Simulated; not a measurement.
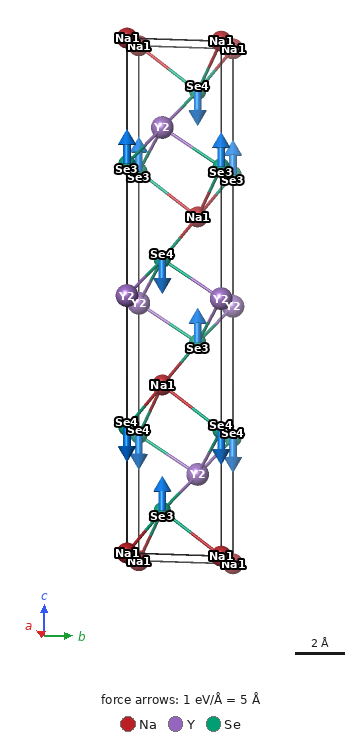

A changed version of a symmetric starting cell of NaYSe₂, with the computed forces as blue arrows. Besides, all lengths are scaled by +1.6 % (volume +4.8 %). Style: ball-and-stick. Shown: the conventional cell (3 times the calculation's cell), from a free direction. Lengths and directions refer to the drawn axes.

Computed with DFT r2SCAN, scalar-relativistic, plane waves, PAW. Settings: plane-wave cutoff 500 eV; k-point mesh 9 × 9 × 9; occupations gaussian; smearing width 0.02 eV; no spin polarisation.

**Where do the forces point?**

The atoms keep their fractional coordinates. No relaxation follows. The starting cell wasn't computed here and needn't be at equilibrium, so pressure and forces aren't due to the change alone. The pressure is −2.3 GPa (not all of it need come from the change, since the unchanged cell can be under pressure at this level too). The largest forces, 0.29 eV/Å, act on Se3 and Se4; on Se4 it points along −c. Near-neighbour distances before and after: Na–Se 3.018 → 3.066 Å, Se–Y 2.872 → 2.918 Å. The space group stays R-3m (No. 166).

Time and hardware: the r2SCAN single point behind this (4 atoms in its input) took 25 s of wall time on one thread (processor not recorded). The command was `dft run input.yaml --threads 1 --pin off --max-ram 1331MiB --backend cpu --events-out ev --progress --plain --runs-dir out`. The program was a development build.
